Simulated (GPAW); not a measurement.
# YbAl3 (Pm-3m) in GPAW: single point with PBE

Aim: the single point of YbAl3 with PBE.

Program: GPAW 26.7.0. These are calculated values, not measurements. Logs are shortened: lines on timing, memory, paths and dates and some standing lists are left out, and cuts for length are marked. The log counts tension as positive stress, the text compression.

**1. The crystal as given**

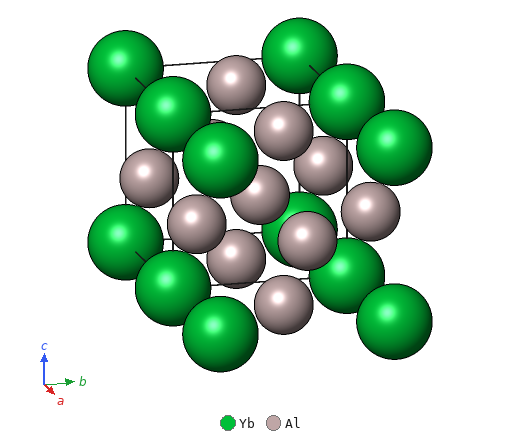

The structure, seen slightly off an axis (ytterbium green, aluminium light grey).

The cell comes from a database or a generator and needn't be the stable form of this composition.

**2. Single point, PBE, collinear spin, ferromagnetic start**

Contents of run.py:

```python
from ase import Atoms
from ase.dft.bandgap import bandgap
from ase.io import write
from ase.units import GPa
from gpaw import GPAW, PW

atoms = Atoms(['Yb', 'Al', 'Al', 'Al'],
              cell=[[4.2921, 0.0, 0.0],
                    [0.0, 4.2921, 0.0],
                    [0.0, 0.0, 4.2921]],
              scaled_positions=[[0.0, 0.0, 0.0],
                                [0.5, 0.0, 0.5],
                                [0.5, 0.5, 0.0],
                                [0.0, 0.5, 0.5]],
              pbc=True)
atoms.set_initial_magnetic_moments([1.0, 0.0, 0.0, 0.0])

calc = GPAW(mode=PW(800),
            xc='PBE',
            kpts={'size': (6, 6, 6), 'gamma': True},
            occupations={'name': 'methfessel-paxton', 'order': 0, 'width': 0.026000000000000002},
            nbands=33,
            convergence={'density': 1e-05, 'energy': 1e-05},
            maxiter=150,
            txt='gpaw.txt')
atoms.calc = calc
energy = atoms.get_potential_energy()
forces = atoms.get_forces()
stress = atoms.get_stress()
calc.write('gs.gpw')
write('result.traj', atoms)
print(f'Energy: {energy:.6f} eV')
print('Forces (eV/A):')
print(forces.round(4))
print('Stress (GPa):', (stress / GPa).round(3))
print('Moments:', calc.get_magnetic_moments().round(3))
print('Fermi level:', round(calc.get_fermi_level(), 4), 'eV')
print(f'Gap: {bandgap(calc)[0]:.4f} eV, direct: {bandgap(calc, direct=True)[0]:.4f} eV')
```

Potentials or basis: GPAW PAW data sets (gpaw-data 1.2.1), pw.

Command:

```console
> OMP_NUM_THREADS=1 python run.py
```

gpaw.txt:

```text
__  _  _
 | _ |_)|_||  |
 |__||  | ||/\| - 26.7.0

Input parameters:
  mode=PW(ecut=800.0),
  convergence={'density': 1e-05, 'energy': 1e-05},
  kpts=MonkhorstPack(size=(6, 6, 6), gamma=True),
  maxiter=150,
  nbands=33,
  occupations=Occupations(name='methfessel-paxton', order=0, width=0.026000000000000002),
  xc=XC(name='PBE')

Diagonalizing LCAO Hamiltonian
Converting LCAO to pw mode
    .----------.
   /|          |
  / |          |
 *  |          |
 | Al          |
 |  .--Al------.
 | /    Al    /
 |/          /
 Yb---------*

Atoms  # Å, Bohr magnetons
|   | symbol |        x |        y |        z |    initial magnetic moments |
|---|--------|----------|----------|----------|-----------------------------|
| 0 |     Yb | 0.000000 | 0.000000 | 0.000000 | ( 0.0000,  0.0000,  1.0000) |
| 1 |     Al | 2.146050 | 0.000000 | 2.146050 | ( 0.0000,  0.0000,  0.0000) |
| 2 |     Al | 2.146050 | 2.146050 | 0.000000 | ( 0.0000,  0.0000,  0.0000) |
| 3 |     Al | 0.000000 | 2.146050 | 2.146050 | ( 0.0000,  0.0000,  0.0000) |

Unit cell  # Å
| periodic |        x |        y |        z |  lengths |    angles |
|----------|----------|----------|----------|----------|-----------|
|      yes | 4.292100 | 0.000000 | 0.000000 | 4.292100 | 90.000000 |
|      yes | 0.000000 | 4.292100 | 0.000000 | 4.292100 | 90.000000 |
|      yes | 0.000000 | 0.000000 | 4.292100 | 4.292100 | 90.000000 |

Number of symmetries: 48
Symmetry operations  # r_c * U_cc + t_c -> r_c
|    | kind |            matrix            |
|----|------|------------------------------|
|  0 |  E   |  1, 0, 0,  0, 1, 0,  0, 0, 1 |
|  1 |  σ   |  1, 0, 0,  0, 1, 0,  0, 0,-1 |
|  2 |  σ   |  1, 0, 0,  0, 0, 1,  0, 1, 0 |
|  3 |  C4  |  1, 0, 0,  0, 0, 1,  0,-1, 0 |
|  4 |  C4  |  1, 0, 0,  0, 0,-1,  0, 1, 0 |
|  5 |  σ   |  1, 0, 0,  0, 0,-1,  0,-1, 0 |
|  6 |  σ   |  1, 0, 0,  0,-1, 0,  0, 0, 1 |
|  7 |  C2  |  1, 0, 0,  0,-1, 0,  0, 0,-1 |
|  8 |  σ   |  0, 1, 0,  1, 0, 0,  0, 0, 1 |
|  9 |  C2  |  0, 1, 0,  1, 0, 0,  0, 0,-1 |
| 10 |  C3  |  0, 1, 0,  0, 0, 1,  1, 0, 0 |
| 11 |  S6  |  0, 1, 0,  0, 0, 1, -1, 0, 0 |
| 12 |  S6  |  0, 1, 0,  0, 0,-1,  1, 0, 0 |
| 13 |  C3  |  0, 1, 0,  0, 0,-1, -1, 0, 0 |
| 14 |  C4  |  0, 1, 0, -1, 0, 0,  0, 0, 1 |
| 15 |  S4  |  0, 1, 0, -1, 0, 0,  0, 0,-1 |
| 16 |  C3  |  0, 0, 1,  1, 0, 0,  0, 1, 0 |
| 17 |  S6  |  0, 0, 1,  1, 0, 0,  0,-1, 0 |
| 18 |  σ   |  0, 0, 1,  0, 1, 0,  1, 0, 0 |
| 19 |  C4  |  0, 0, 1,  0, 1, 0, -1, 0, 0 |
| 20 |  C2  |  0, 0, 1,  0,-1, 0,  1, 0, 0 |
| 21 |  S4  |  0, 0, 1,  0,-1, 0, -1, 0, 0 |
| 22 |  S6  |  0, 0, 1, -1, 0, 0,  0, 1, 0 |
| 23 |  C3  |  0, 0, 1, -1, 0, 0,  0,-1, 0 |
| 24 |  S6  |  0, 0,-1,  1, 0, 0,  0, 1, 0 |
| 25 |  C3  |  0, 0,-1,  1, 0, 0,  0,-1, 0 |
| 26 |  C4  |  0, 0,-1,  0, 1, 0,  1, 0, 0 |
| 27 |  σ   |  0, 0,-1,  0, 1, 0, -1, 0, 0 |
| 28 |  S4  |  0, 0,-1,  0,-1, 0,  1, 0, 0 |
| 29 |  C2  |  0, 0,-1,  0,-1, 0, -1, 0, 0 |
| 30 |  C3  |  0, 0,-1, -1, 0, 0,  0, 1, 0 |
| 31 |  S6  |  0, 0,-1, -1, 0, 0,  0,-1, 0 |
| 32 |  C4  |  0,-1, 0,  1, 0, 0,  0, 0, 1 |
| 33 |  S4  |  0,-1, 0,  1, 0, 0,  0, 0,-1 |
| 34 |  S6  |  0,-1, 0,  0, 0, 1,  1, 0, 0 |
| 35 |  C3  |  0,-1, 0,  0, 0, 1, -1, 0, 0 |
| 36 |  C3  |  0,-1, 0,  0, 0,-1,  1, 0, 0 |
| 37 |  S6  |  0,-1, 0,  0, 0,-1, -1, 0, 0 |
| 38 |  σ   |  0,-1, 0, -1, 0, 0,  0, 0, 1 |
| 39 |  C2  |  0,-1, 0, -1, 0, 0,  0, 0,-1 |
| 40 |  σ   | -1, 0, 0,  0, 1, 0,  0, 0, 1 |
| 41 |  C2  | -1, 0, 0,  0, 1, 0,  0, 0,-1 |
| 42 |  C2  | -1, 0, 0,  0, 0, 1,  0, 1, 0 |
| 43 |  S4  | -1, 0, 0,  0, 0, 1,  0,-1, 0 |
| 44 |  S4  | -1, 0, 0,  0, 0,-1,  0, 1, 0 |
| 45 |  C2  | -1, 0, 0,  0, 0,-1,  0,-1, 0 |
| 46 |  C2  | -1, 0, 0,  0,-1, 0,  0, 0, 1 |
| 47 |  i   | -1, 0, 0,  0,-1, 0,  0, 0,-1 |

BZ-sampling:
  Number of BZ points: 216
  Number of IBZ points: 20

  Monkhorst-Pack size: [6, 6, 6]
  Monkhorst-Pack shift: [0.08333333333333333, 0.08333333333333333, 0.08333333333333333]

K-points  # in reciprocal-cell coordinates
|     |                                coordinates |     weight |
|-----|--------------------------------------------|------------|
|   0 | (  0.00000000,   0.00000000,   0.00000000) | 0.00462963 |
|   1 | (  0.16666667,   0.00000000,   0.00000000) | 0.02777778 |
|   2 | (  0.16666667,   0.16666667,   0.00000000) | 0.05555556 |
|   3 | (  0.16666667,   0.16666667,   0.16666667) | 0.03703704 |
|   4 | (  0.33333333,   0.00000000,   0.00000000) | 0.02777778 |
|   5 | (  0.33333333,   0.16666667,   0.00000000) | 0.11111111 |
|   6 | (  0.33333333,   0.16666667,   0.16666667) | 0.11111111 |
|   7 | (  0.33333333,   0.33333333,   0.00000000) | 0.05555556 |
|   8 | (  0.33333333,   0.33333333,   0.16666667) | 0.11111111 |
|   9 | (  0.33333333,   0.33333333,   0.33333333) | 0.03703704 |
| ... |                                            |            |
|  19 | (  0.50000000,   0.50000000,   0.50000000) | 0.00462963 |

Plane wave coefficients: 4092
Cutoff: 800.0 eV

Spin-components: 2 (collinear spins)
Bands:           33
Projectors:      23
Spin-degeneracy: 1
Datatype:        complex128

Parallelization:
  kpt:    1
  domain: 1
  band:   1

Density:
  Valence electrons: 33.0
  Components: 2
  Grid points: [28 28 28]
  Charge: 0.0  # |e|

Potential:
  Grid points: [28 28 28]

species:
  Yb:
    name:    Ytterbium
    Z:       70.0
    valence: 24
    core:    46
    charge:  0.0  # [|e|]
    compensation charges:
      type: gauss
      rc: 0.35  # [Å]
      lmax: 2
    cutoffs:
      filter: 1.17  # [Å]
      core: 1.64  # [Å]
    projectors
    | kind |    occ | energy [eV] | rcut [Å] |
    |------|--------|-------------|----------|
    |   5s |  2.000 |     -54.928 |    1.164 |
    |   6s |  2.000 |      -3.920 |    1.164 |
    |   5p |  6.000 |     -27.426 |    1.164 |
    |   6p |  0.000 |      -1.107 |    1.164 |
    |   5d |  0.000 |      -0.667 |    1.164 |
    |   4f | 14.000 |      -3.009 |    1.164 |
    |    d |        |      26.544 |    1.164 |
    |    f |        |      24.202 |    1.164 |

    Using partial waves for Yb as LCAO basis

  Al:
    name:    Aluminium
    Z:       13.0
    valence: 3
    core:    10
    charge:  0.0  # [|e|]
    compensation charges:
      type: gauss
      rc: 0.34  # [Å]
      lmax: 2
    cutoffs:
      filter: 1.91  # [Å]
      core: 2.36  # [Å]
    projectors
    | kind |    occ | energy [eV] | rcut [Å] |
    |------|--------|-------------|----------|
    |   3s |  2.000 |      -7.753 |    1.085 |
    |   3p |  1.000 |      -2.712 |    1.085 |
    |    s |        |      19.459 |    1.085 |
    |    p |        |      24.499 |    1.085 |
    |    d |        |       0.000 |    1.085 |

    Using partial waves for Al as LCAO basis

Reference energy: -402395.542436  # eV

eigensolver:
  PPCG
  Converge bands: occupied
  niter=2

density mixing:
  MSR1-Mixer
  Pratt-step length: 0.05
  Maximum mixing coefficient: 0.75
  Old densities: 10
  SVD Regularization: 0.005
  Good broyden scale: 1.0
  Trust region scale: 1.0
  Backstep threshold: 4.0
  History deletion threshold: 6.0
  Fourier metric: weight=20.0, sigma=0.015

occupation numbers:
  Methfessel-Paxton:
    width: 0.0260  # eV
    order: 0

poisson solver:
  ecut: 6400.0  # eV

xc functional:
  name: PBE with 2 nearest neighbor stencil

convergence criteria:
- Maximum integral of absolute [dens]ity change: 1e-05 electrons / valence electron
- Maximum [total energy] change in last 3 cyles: 1e-05 eV / valence electron
- Maximum integral of absolute [eigenst]ate change: 4e-08 eV^2 / valence electron
maximum number of iterations: 150

SCF iterations
|iter     | |      energy | eigst |  dens |  magmom |
|---------|-|-------------|-------|-------|---------|
|iter:   1| |  -19.346511 | +0.02 |       |  +0.8311|
|iter:   2| |  -17.395959 | -1.94 | -0.95 |  +0.7917|
|iter:   3| |  -28.269042 | -0.49 | -1.01 |  +0.4496|
|iter:   4| |  -13.783151 | -0.75 | -0.28 |  +0.6280|
|iter:   5| |  -18.477815 | -1.29 | -1.32 |  +0.4455|
|iter:   6| |  -17.380123 | -3.14 | -0.52 |  +0.4915|
|iter:   7| |  -17.817233 | -3.88 | -0.59 |  +0.5018|
|iter:   8| |  -17.858560 | -5.55 | -0.56 |  +0.5085|
|iter:   9| |  -17.611734 | -4.52 | -0.56 |  +0.5141|
|iter:  10| |  -13.797534 | -1.63 | -0.57 |  +0.4842|
|iter:  11| |  -14.487683 | -2.56 | -1.35 |  +0.4012|
|iter:  12| |  -14.798096 | -3.68 | -0.97 |  +0.2349|
|iter:  13| |  -13.746130 | -1.52 | -0.90 |  -0.0289|
|iter:  14| |  -13.700063 | -2.87 | -1.77 |  +0.0993|
|iter:  15| |  -13.693973 | -4.41 | -2.23 |  +0.0351|
|iter:  16| |  -13.693520 | -5.02 | -2.54 |  +0.0451|
|iter:  17| |  -13.695310 | -4.28 | -2.77 |  +0.0495|
|iter:  18| |  -13.693680 | -4.58 | -2.50 |  +0.0364|
|iter:  19| |  -13.693628 | -5.73 | -3.16 |  +0.0345|
|iter:  20| |  -13.693638c| -6.46 | -3.51 |  +0.0329|
|iter:  21| |  -13.693644c| -7.33 | -3.32 |  +0.0314|
|iter:  22| |  -13.693627c| -6.51 | -3.27 |  +0.0286|
|iter:  23| |  -13.693621c| -6.65 | -3.57 |  +0.0173|
|iter:  24| |  -13.693616c| -6.56 | -3.50 |  +0.0060|
|iter:  25| |  -13.693630c| -6.40 | -3.37 |  -0.0008|
|iter:  26| |  -13.693632c| -7.92c| -4.07 |  -0.0007|
|iter:  27| |  -13.693631c| -8.37c| -4.29 |  -0.0002|
|iter:  28| |  -13.693631c| -7.60c| -4.80 |  +0.0001|
|iter:  29| |  -13.693631c| -8.52c| -5.46c|  +0.0000|

Converged in 29 steps
Energy contributions relative to reference atoms: (reference = -402395.542436)

Energy contributions:
  Kinetic:         -53.422828
  Coulomb:          53.850535
  Zero:              0.610935
  External:          0.000000
  Xc:              -14.731499
  Entropy:          -0.001549
  Spinorbit:         0.000000
  ----------------------------
  Free energy:     -13.694406
  Extrapolated:    -13.693631

dipole moment: (-27.247088, -27.247088, -27.247088)  # |e|*Ang

Total magnetic moment: (0.000000, 0.000000, 0.000043)

Local magnetic moments
|        x |        y |        z |
|----------|----------|----------|
| 0.000000 | 0.000000 | 0.000031 |  # Yb   0
| 0.000000 | 0.000000 | 0.000001 |  # Al   1
| 0.000000 | 0.000000 | 0.000001 |  # Al   2
| 0.000000 | 0.000000 | 0.000001 |  # Al   3

Fermi level: 6.871
Eigenvalues  # (at kpt = [0.000, 0.000, 0.000])
| band index |      eig [eV] | occ [0-1] |      eig [eV] | occ [0-1] |
|------------|---------------|-----------|---------------|-----------|
|          0 |       -44.016 |     1.000 |       -44.016 |     1.000 |
|        ... |               |           |               |           |
|          9 |         5.657 |     1.000 |         5.657 |     1.000 |
|         10 |         6.481 |     1.000 |         6.481 |     1.000 |
|         11 |         6.481 |     1.000 |         6.481 |     1.000 |
|         12 |         6.481 |     1.000 |         6.481 |     1.000 |
|         13 |         6.574 |     1.000 |         6.574 |     1.000 |
|         14 |         6.747 |     1.000 |         6.747 |     1.000 |
|         15 |         6.747 |     1.000 |         6.747 |     1.000 |
|         16 |         6.747 |     1.000 |         6.747 |     1.000 |
|         17 |         8.654 |     0.000 |         8.654 |     0.000 |
|         18 |         9.834 |     0.000 |         9.834 |     0.000 |
|         19 |         9.834 |     0.000 |         9.834 |     0.000 |
|         20 |         9.834 |     0.000 |         9.834 |     0.000 |
|         21 |        11.875 |     0.000 |        11.875 |     0.000 |
|         22 |        11.875 |     0.000 |        11.875 |     0.000 |
|         23 |        11.875 |     0.000 |        11.875 |     0.000 |
|         24 |        12.967 |     0.000 |        12.967 |     0.000 |
|        ... |               |           |               |           |
|         32 |        20.071 |     0.000 |        20.072 |     0.000 |

No gap
No difference between direct/indirect transitions

Forces  # eV/Ang
|       x |       y |       z |
|---------|---------|---------|
| 0.00000 | 0.00000 | 0.00000 |  # Yb   0
| 0.00000 | 0.00000 | 0.00000 |  # Al   1
| 0.00000 | 0.00000 | 0.00000 |  # Al   2
| 0.00000 | 0.00000 | 0.00000 |  # Al   3

Stress tensor  # eV/Ang^3
|        x |        y |        z |
|----------|----------|----------|
| 0.014655 | 0.000000 | 0.000000 |
| 0.000000 | 0.014655 | 0.000000 |
| 0.000000 | 0.000000 | 0.014655 |

# Writing to gs.gpw (mode='')
```

Run time: 3.8 min. Hardware: 1 thread of Arm Neoverse V2, shared host; peak memory 0.31 GiB.

What came out:

- Free energy: -13.6944 eV
- Pressure: -2.3 GPa
- Band gap on the k mesh: none (metal or under the smearing width)
- Net moment: 0.00 μB per cell

Caveat: one-centre terms of the f shell are cut off; spin-orbit coupling is left out, which moves the levels of the heavy elements; without U or exact exchange the place of the open f shell is unreliable, which can spoil levels, moments and volumes. The state reached can hang on the start; a lower one may exist.
